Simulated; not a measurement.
# InP (Fm-3m): convergence with smearing width

Aim: find how far smearing width must go before the results for InP settle, at PBEsol. This setting moves, with any that are tied to it; all else stays.

Program: an electronic-structure code. These are calculated values, not measurements. Logs are shortened: lines on timing, memory, paths and dates and some standing lists are left out, and cuts for length are marked.

## 1. Starting point

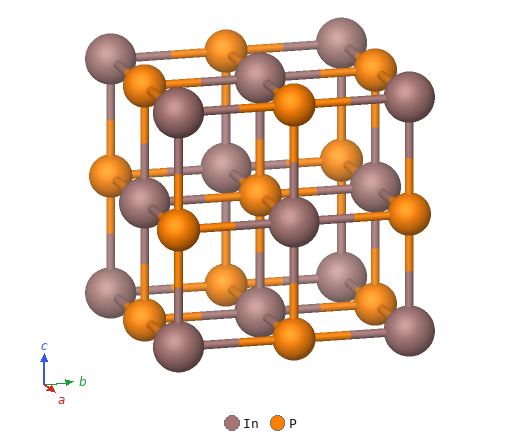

The structure, seen slightly off an axis (indium brown, phosphorus orange).

Measurements of this composition are mostly on another form, of space group No. 216.

## 2. With smearing width 0.3 eV

Input file input.yaml:

```yaml
crystal:
  lattice:
    - [0.0, 2.768834, 2.768834]
    - [2.768834, 0.0, 2.768834]
    - [2.768834, 2.768834, 0.0]
  atoms:
    - { symbol: In, position: [0.0, 0.0, 0.0] }
    - { symbol: P, position: [0.5, 0.5, 0.5] }
hamiltonian:
  xc: pbesol
  pseudopotentials: { kind: paw_fr }
magnetization:
  noncollinear: true
  spin_orbit: true
kpoints:
  mp_grid: { grid: [7, 7, 7] }
scf:
  occupations: { method: cold, width: 0.3 }
output:
  forces: true
  stress: true
  eigenvalues: true
```

Potentials or basis: built-in PAW.

Started as:

```sh
dft run input.yaml --threads 2 --pin off --max-ram 5632MiB --backend cpu --events-out ev --progress --plain --runs-dir out
```

The program printed:

```text
Warning: RAYON_NUM_THREADS=2 ignored (pool sized by the plan → 2); use --threads N
Engine: dft, aarch64-unknown-linux-gnu
Pseudopotentials: kind: paw_fr
Pseudopotential: In, paw_fr, valence charge 13, recommended cutoff 420 eV (normal), In.paw#standard-fr
Pseudopotential: P, paw_fr, valence charge 5, recommended cutoff 420 eV (normal), P.paw#standard-fr
Functional definition: PBEsol
  exchange = pbesol_x
  correlation = pbesol_c
non-collinear run that drives no moment, with spin-orbit: no starting moment large enough to seed its density (crystal.atoms[].spin), no starting occupations that ask for one, no magnetisation constraint and no magnetic field, so the semilocal B_xc is pinned to zero
Crystal: 2 atoms, lattice volume = 42.454 Å³
Basis set: ecut = 420 eV, 869 PW (Γ), exchange–correlation on 54×54×54 points (8 copies of the dense FFT grid, shifted against one another)
Bands: 26, of which v1, the nominal top of the filled ones, is band 18 counted from 1 (17 counted from 0)
Symmetry: 48 space group operations + 48 with time reversal
Magnetic group: BNS 225.117 (UNI 1619), of the structure as read, at distance tolerance 3.5e-5 Å
k-points: 20 of 343
Projection manifold: j_resolved (fully-relativistic pseudo-atomic orbitals)
Non-local potential: In, projectors of the file, l = 0: 2, l = 1: 4, l = 2: 4, l = 3: 4
Non-local potential: P, projectors of the file, l = 0: 2, l = 1: 4, l = 2: 4
PAW form: soft (Blöchl's): semilocal exchange-correlation on the pseudo side does not see the compensation charge
PAW frozen core: In, regenerated for the run's functional, and the local potential with it (the file was generated under x = pbe(κ = 0.804, μ = 0.2195149727645171), c = pbe(β = 0.06672455060314922))
PAW frozen core: P, regenerated for the run's functional, and the local potential with it (the file was generated under x = pbe(κ = 0.804, μ = 0.2195149727645171), c = pbe(β = 0.06672455060314922))
PAW one-centre angular grid: In, 590 points (default); XC on 64 Gauss nodes
PAW one-centre angular grid: P, 110 points (default); XC on 64 Gauss nodes
Initial density: superposition of atomic densities (chi_scale 0.1, normalization cell, long waves kept (reshape's long-wave potential 0.00 eV rms))
Initial wavefunctions: pseudopotential atomic-orbital guess
Functional: x = pbesol(κ = 0.804, μ = 0.12345679012345678), c = pbesol(β = 0.046)
SCF iter   1: F=—  HF=-6267.474862 eV  |F-HF|=—  |Δ(HF+E_count)|=         —  Δρ=2.51e-2  dr2=3.77e-1  dr2_m=0.00e0 (ungated)  ethr=3.10e-3  |M|=0.00e0 ∫|m|=0.00e0 μB  |m|>n=0.0e0 m-floor=0.0e0 τ_xc=0.0e0  β_m=0.30  ⟨swp⟩=9.8  Hψ=1739  notcnv=0
preconditioner: auto → Kerker (q_TF=auto, 2.365 Å⁻¹)  [metal: Δε(μ)=0.089 eV  Ē_g=14.266 eV  σ=0.300 eV  W_gap=0.18  n_scr=14 (ndim 8)  ℏωp=24.2 eV  f_vac=0.000  D(μ)=1.12/eV (n_scr^D=8)]
spin=Noncollinear: Kerker preconditioning applied to the charge; magnetization (m_x, m_y, m_z) channels mix plain (no charge-response kernel on spin).
SCF iter   2: F=—  HF=-6267.414708 eV  |F-HF|=—  |Δ(HF+E_count)|=   6.02e-2  S|Δr|=    0.00e0  Δρ=1.87e-2  dr2=1.89e-1  dr2_m=0.00e0 (ungated)  ethr=2.09e-3  |M|=0.00e0 ∫|m|=0.00e0 μB  |m|>n=0.0e0 m-floor=0.0e0 τ_xc=0.0e0  β_m=0.63  ⟨swp⟩=1.0  Hψ=340  notcnv=0
SCF iter   3: F=—  HF=-6267.371160 eV  |F-HF|=—  |Δ(HF+E_count)|=   4.35e-2  S|Δr|=    0.00e0  Δρ=4.58e-3  dr2=4.89e-3  dr2_m=0.00e0 (ungated)  ethr=1.05e-3  |M|=0.00e0 ∫|m|=0.00e0 μB  |m|>n=0.0e0 m-floor=0.0e0 τ_xc=0.0e0  β_m=0.81  ⟨swp⟩=2.8  Hψ=412  notcnv=0
SCF iter   4: F=—  HF=-6267.371162 eV  |F-HF|=—  |Δ(HF+E_count)|=   1.75e-6  S|Δr|=    0.00e0  Δρ=2.05e-3  dr2=1.21e-3  dr2_m=0.00e0 (ungated)  ethr=2.72e-5  |M|=0.00e0 ∫|m|=0.00e0 μB  |m|>n=0.0e0 m-floor=0.0e0 τ_xc=0.0e0  β_m=0.67  ⟨swp⟩=2.1  Hψ=411  notcnv=0  defer=2
SCF iter   5: F=—  HF=-6267.370672 eV  |F-HF|=—  |Δ(HF+E_count)|=   4.90e-4  S|Δr|=    0.00e0  Δρ=6.56e-4  dr2=1.07e-4  dr2_m=0.00e0 (ungated)  ethr=6.74e-6  |M|=0.00e0 ∫|m|=0.00e0 μB  |m|>n=0.0e0 m-floor=0.0e0 τ_xc=0.0e0  β_m=0.83  ⟨swp⟩=2.1  Hψ=397  notcnv=0  defer=2
SCF iter   6: F=—  HF=-6267.370672 eV  |F-HF|=—  |Δ(HF+E_count)|=   3.35e-7  S|Δr|=    0.00e0  Δρ=7.37e-5  dr2=3.06e-6  dr2_m=0.00e0 (ungated)  ethr=5.97e-7  |M|=0.00e0 ∫|m|=0.00e0 μB  |m|>n=0.0e0 m-floor=0.0e0 τ_xc=0.0e0  β_m=0.92  ⟨swp⟩=2.1  Hψ=400  notcnv=0  defer=2
SCF iter   7: F=—  HF=-6267.370675 eV  |F-HF|=—  |Δ(HF+E_count)|=   3.06e-6  S|Δr|=    0.00e0  Δρ=2.82e-5  dr2=4.11e-7  dr2_m=0.00e0 (ungated)  ethr=1.70e-8  |M|=0.00e0 ∫|m|=0.00e0 μB  |m|>n=0.0e0 m-floor=0.0e0 τ_xc=0.0e0  β_m=0.96  ⟨swp⟩=2.0  Hψ=320  notcnv=0  defer=38
SCF iter   8: F=-6267.370675 eV  HF=-6267.370675 eV  |F-HF|=1.64e-10  |Δ(HF+E_count)|=   5.66e-8  S|Δr|=    0.00e0  Δρ=3.54e-6  dr2=4.76e-9  dr2_m=0.00e0 (ungated)  ethr=5.56e-10  |M|=0.00e0 ∫|m|=0.00e0 μB  |m|>n=0.0e0 m-floor=0.0e0 τ_xc=0.0e0  ⟨swp⟩=11.2  Hψ=1316  notcnv=0
SCF 1 converged in 8 iterations: F = -6267.370675 eV  dr2 = 4.76e-9
SCF converged after 8 iterations
Stability not checked: this state was not tested for a lower state beside it, because cold or Methfessel-Paxton smearing, or corrected tetrahedra, fill the levels in a way that the test cannot read (fill_not_monotonic; see scf.lower_state_search)
Magnetization: |M| = 0.0000 μB,  M = (+0.0000, +0.0000, +0.0000) μB
Absolute magnetization: 0.0000 μB (∫|m|)
  site 0: m = (+0.0000, +0.0000, +0.0000) μB, |m| = 0.0000 μB  (R = 1.14 Å)
  site 1: m = (+0.0000, +0.0000, +0.0000) μB, |m| = 0.0000 μB  (R = 1.14 Å)
Free energy (F): -6267.370675 eV
Harris-Foulkes:  -6267.370675 eV  (|F-HF|=1.64e-10)
Internal energy: -6267.374341 eV  (E = F + TS)
E sigma→0 (E₀):  -6267.371897 eV
Entropy (-TS):   0.003666 eV (1.833 meV/atom)
Fermi energy:    9.122171 eV
--- Per-component energies (eV) ---
  E_band       = -14.876176
  E_kinetic    = 311.724517
  E_local      = -1195.607558  (includes V_loc(G=0)·N_el)
  E_nonlocal   = 402.786083
  E_hartree    = 468.511012
  E_xc         = -273.856213
  E_vxc        = -159.773156  (∫ρ·V_xc dr)
  E_paw        = -4640.591265  (= ΣΔE_a)
  E_vpaw       = -311.027257  (= ΣTr[D̂ρ^β])
  E_aug_tail   = 0.000029  (compensation charges beyond the density's cutoff)
  E_ewald      = -1340.626153
  E_core_change = 0.285208  (= ΣΔE_core)
  E_smearing   = 0.003666  (= −TS)
  E_closure    = 0.000000  (closes the sum)
  Σ components = -6267.370675   (vs F -6267.370675, Δ=0.00e0)
--- Forces (eV/Å), atoms counted from 1 ---
  atom   1  In     0.00000000    -0.00000000    -0.00000000
  atom   2  P     -0.00000000    -0.00000000    -0.00000000
  max |Σ_I F_I| component: 3.26e-29 eV/Å
--- Stress (GPa, compression-positive) ---
       -3.409082      -0.000000       0.000000
       -0.000000      -3.409082      -0.000000
        0.000000       0.000000      -3.409082
  P = ⅓ Tr σ = -3.4091 GPa (-34.091 kbar)
--- Band table (eV; the first three rows and the last of 20) ---
  k-point 0: bands = ["-5.5396", "-5.5396", "-5.5396", "-5.5396", "-4.6934", "-4.6934", "-4.6934", "-4.6934", "-4.6795", "-4.6795", "-2.9623", "-2.9623", "8.6741", "8.6741", "8.8381", "8.8381", "8.8381", "8.8381", "9.5401", "9.5401", "16.0883", "16.0883", "16.0883", "16.0883", "16.1407", "16.1407"]
  k-point 1: bands = ["-5.5422", "-5.5422", "-5.5348", "-5.5348", "-4.7040", "-4.7040", "-4.6864", "-4.6864", "-4.6716", "-4.6716", "-2.7084", "-2.7084", "6.7710", "6.7710", "8.7790", "8.7790", "8.8755", "8.8755", "11.1326", "11.1326", "14.9287", "14.9287", "15.2919", "15.2919", "15.5194", "15.5194"]
  k-point 2: bands = ["-5.5494", "-5.5494", "-5.5260", "-5.5260", "-4.7286", "-4.7286", "-4.6690", "-4.6690", "-4.6536", "-4.6536", "-1.9866", "-1.9866", "4.4704", "4.4704", "8.9451", "8.9451", "9.0093", "9.0093", "11.7573", "11.7573", "13.4965", "13.4965", "13.7992", "13.7992", "14.3831", "14.3831"]
  k-point 19: bands = ["-5.6008", "-5.6008", "-5.5274", "-5.5274", "-4.7849", "-4.7849", "-4.6886", "-4.6886", "-4.6145", "-4.6145", "0.1820", "0.1820", "3.9179", "3.9179", "4.9783", "4.9783", "6.2291", "6.2291", "10.9092", "10.9092", "13.8480", "13.8480", "15.4751", "15.4751", "16.3502", "16.3502"]
```

It took 1.9 s on 2 threads of Arm Neoverse V2, shared host; peak memory 0.42 GiB.

What came out:

* Free energy: -6267.3707 eV
* Pressure: -3.4 GPa
* Band gap on the k mesh: none (metal or under the smearing width)

## 3. With smearing width 0.2 eV

Edit input.yaml of step 2 so:

```diff
@@ -17,3 +17,3 @@
 scf:
-  occupations: { method: cold, width: 0.3 }
+  occupations: { method: cold, width: 0.2 }
 output:
```

Potentials or basis: built-in PAW.

Started as:

```sh
dft run input.yaml --threads 2 --pin off --max-ram 5632MiB --backend cpu --events-out ev --progress --plain --runs-dir out
```

It took 1.8 s on 2 threads of Arm Neoverse V2, shared host; peak memory 0.41 GiB.

Results:

| Quantity | Value |
| --- | --- |
| Free energy | -6267.3728 eV |
| Pressure | -3.4 GPa |
| Band gap on the k mesh | none (metal or under the smearing width) |

## 4. With smearing width 0.15 eV

Edit input.yaml of step 3 so:

```diff
@@ -17,3 +17,3 @@
 scf:
-  occupations: { method: cold, width: 0.2 }
+  occupations: { method: cold, width: 0.15 }
 output:
```

Started as:

```sh
dft run input.yaml --threads 2 --pin off --max-ram 5632MiB --backend cpu --events-out ev --progress --plain --runs-dir out
```

Run time: 1.8 s. Hardware: 2 threads of Arm Neoverse V2, shared host; peak memory 0.41 GiB.

What came out:

* Free energy: -6267.3734 eV
* Pressure: -3.4 GPa
* Band gap on the k mesh: none (metal or under the smearing width)

## 5. With smearing width 0.1 eV

Edit input.yaml of step 4 so:

```diff
@@ -17,3 +17,3 @@
 scf:
-  occupations: { method: cold, width: 0.15 }
+  occupations: { method: cold, width: 0.1 }
 output:
```

Started as:

```sh
dft run input.yaml --threads 2 --pin off --max-ram 5632MiB --backend cpu --events-out ev --progress --plain --runs-dir out
```

Wall time 1.9 s (2 threads of Arm Neoverse V2, shared host); peak memory 0.42 GiB.

What came out:

| Quantity | Value |
| --- | --- |
| Free energy | -6267.3728 eV |
| Pressure | -3.4 GPa |
| Band gap on the k mesh | none (metal or under the smearing width) |

## 6. With smearing width 0.05 eV

Edit input.yaml of step 5 so:

```diff
@@ -17,3 +17,3 @@
 scf:
-  occupations: { method: cold, width: 0.1 }
+  occupations: { method: cold, width: 0.05 }
 output:
```

Potentials or basis: built-in PAW.

Started as:

```sh
dft run input.yaml --threads 2 --pin off --max-ram 5632MiB --backend cpu --events-out ev --progress --plain --runs-dir out
```

Run time: 1.9 s. Hardware: 2 threads of Arm Neoverse V2, shared host; peak memory 0.41 GiB.

The run converged. Its results:

```
Free energy            : -6267.3718 eV
Pressure               : -3.4 GPa
Band gap on the k mesh : none (metal or under the smearing width)
```

## 7. With smearing width 0.025 eV

Edit input.yaml of step 6 so:

```diff
@@ -17,3 +17,3 @@
 scf:
-  occupations: { method: cold, width: 0.05 }
+  occupations: { method: cold, width: 0.025 }
 output:
```

Started as:

```sh
dft run input.yaml --threads 2 --pin off --max-ram 5632MiB --backend cpu --events-out ev --progress --plain --runs-dir out
```

Run time: 1.9 s. Hardware: 2 threads of Arm Neoverse V2, shared host; peak memory 0.41 GiB.

Results (log left out):

```yaml
Free_energy: -6267.3714 eV
Pressure: -3.4 GPa
Band_gap_on_the_k_mesh: none (metal or under the smearing width)
```

## 8. With smearing width 0.01 eV

Edit input.yaml of step 7 so:

```diff
@@ -17,3 +17,3 @@
 scf:
-  occupations: { method: cold, width: 0.025 }
+  occupations: { method: cold, width: 0.01 }
 output:
```

Started as:

```sh
dft run input.yaml --threads 2 --pin off --max-ram 5632MiB --backend cpu --events-out ev --progress --plain --runs-dir out
```

It took 1.9 s on 2 threads of Arm Neoverse V2, shared host; peak memory 0.41 GiB.

The run converged. Its results:

```yaml
Free_energy: -6267.3713 eV
Pressure: -3.4 GPa
Band_gap_on_the_k_mesh: none (metal or under the smearing width)
```

## 9. With smearing width 0.005 eV

Edit input.yaml of step 8 so:

```diff
@@ -17,3 +17,3 @@
 scf:
-  occupations: { method: cold, width: 0.01 }
+  occupations: { method: cold, width: 0.005 }
 output:
```

Potentials or basis: built-in PAW.

Started as:

```sh
dft run input.yaml --threads 2 --pin off --max-ram 5632MiB --backend cpu --events-out ev --progress --plain --runs-dir out
```

Run time: 2 s. Hardware: 2 threads of Arm Neoverse V2, shared host; peak memory 0.41 GiB.

Results (log left out):

```yaml
Free_energy: -6267.3713 eV
Pressure: -3.4 GPa
Band_gap_on_the_k_mesh: none (metal or under the smearing width)
```

## 10. Summary

| smearing width | energy less the tightest run, at zero smearing (meV/atom) | SCF cycles | CPU time (s) | peak memory (GiB) |
| --- | --- | --- | --- | --- |
| 0.3 eV | -0.33 | 8 | 3.5 | 0.42 |
| 0.2 eV | -1.58 | 7 | 3.4 | 0.41 |
| 0.15 eV | -1.01 | 7 | 3.4 | 0.41 |
| 0.1 eV | -0.46 | 8 | 3.6 | 0.42 |
| 0.05 eV | -0.11 | 8 | 3.6 | 0.41 |
| 0.025 eV | -0.02 | 7 | 3.5 | 0.41 |
| 0.01 eV | -0.02 | 7 | 3.5 | 0.41 |
| 0.005 eV | 0.00 | 8 | 3.8 | 0.41 |

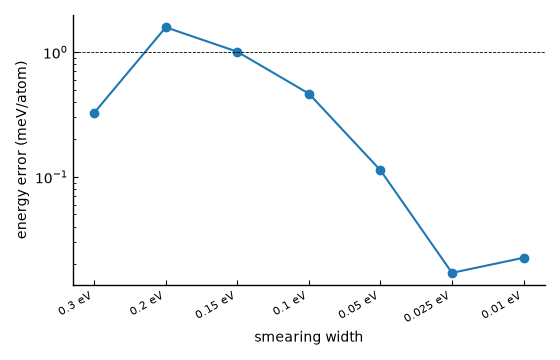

Size of the energy error against the tightest run, which is left out; errors under 0.01 meV/atom are drawn at 0.01, and the dashed line marks 1 meV/atom.

Against the tightest run, the energy stays within 1 meV/atom from 0.1 eV on. Narrower smearing needs a denser k mesh, so at a fixed mesh the narrowest width isn't the most accurate. The tightest run that finished is the yardstick and may itself not be fully converged.
